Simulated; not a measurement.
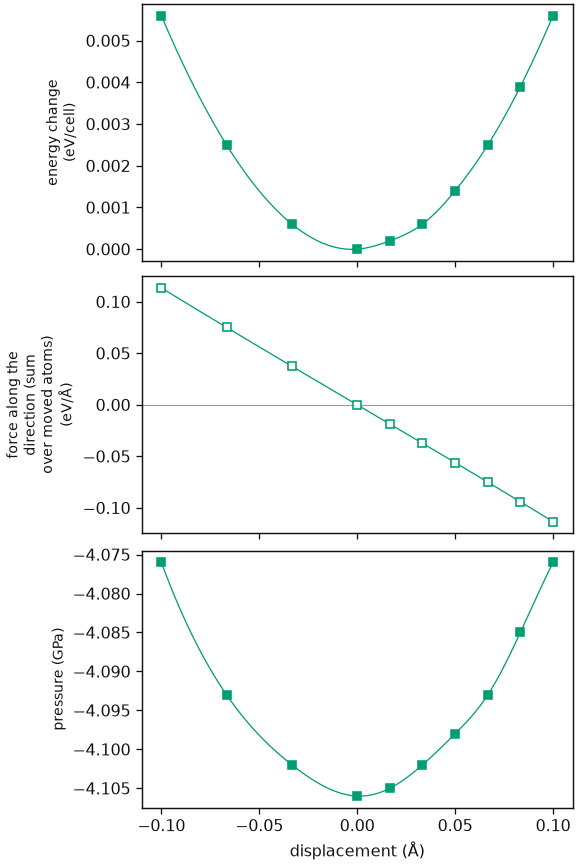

The figure shows the energy change, force along the direction (sum over moved atoms) and pressure against displacement for Sn, space group I4/mmm (No. 139).

The given structure:
```xyz
8
Lattice="-6.3630 0.0000 0.0000 0.0000 -6.3630 0.0000 3.1815 3.1815 5.8313" Properties=species:S:1:pos:R:3 pbc="T T T"
Sn   -3.1815   -3.1815    0.0000
Sn    0.0000   -3.1815    0.0000
Sn   -3.1815    0.0000    0.0000
Sn   -1.5908   -1.5908    2.9156
Sn    0.0000    0.0000    0.0000
Sn    1.5908   -1.5908    2.9156
Sn   -1.5908    1.5908    2.9156
Sn    1.5908    1.5908    2.9156
```

Calculation: one atom of a crystal moved along a line, all else fixed, by plane-wave density functional theory with PAW datasets, free energies less that of the undisturbed cell, pressure positive in compression; scalar-relativistic. Level: PBEsol, no spin polarisation.

- wave cutoff: 420 eV
- k mesh: 10×10×10
- occupations: Gaussian
- smearing width: 0.15 eV
- k shift: (0, 0, 0) (mesh steps)
- start: as given
- moved atom: 1
- direction: (0.5774, 0.5774, 0.5774) (Cartesian unit vector)

The points at displacement −0.0667, 0.0333 and 0.1 follow from computed ones by symmetry.

At which displacement is the energy change least?

Answer. The lowest computed point is at displacement 0.0000 Å (0.0000 eV/cell), and no other minimum shows.

What does the force along the direction (sum over moved atoms) do across the range?

Answer. It falls from 0.1134 eV/Å at displacement −0.1000 Å to −0.1134 eV/Å at 0.1000 Å, and changes sign near 0.000 Å.

Read off the course of the pressure.

Answer. It goes from −4.076 GPa at displacement −0.1000 Å to −4.076 GPa at 0.1000 Å, not monotonically, with a low of −4.106 GPa at 0.0000 Å.

Caveats: reference crystal is not relaxed.

Run times: 7 of the runs behind this (PBEsol single point; inputs of 8 atoms) needed 64 s to 3.8 min of wall time each (median 2.6 min), on 2 threads of Arm Neoverse V2. Launch command: `dft run input.yaml --threads 2 --pin off --max-ram 5120MiB --backend cpu --events-out ev --progress --plain --runs-dir out`. The hosts were shared, and the program was a development build.
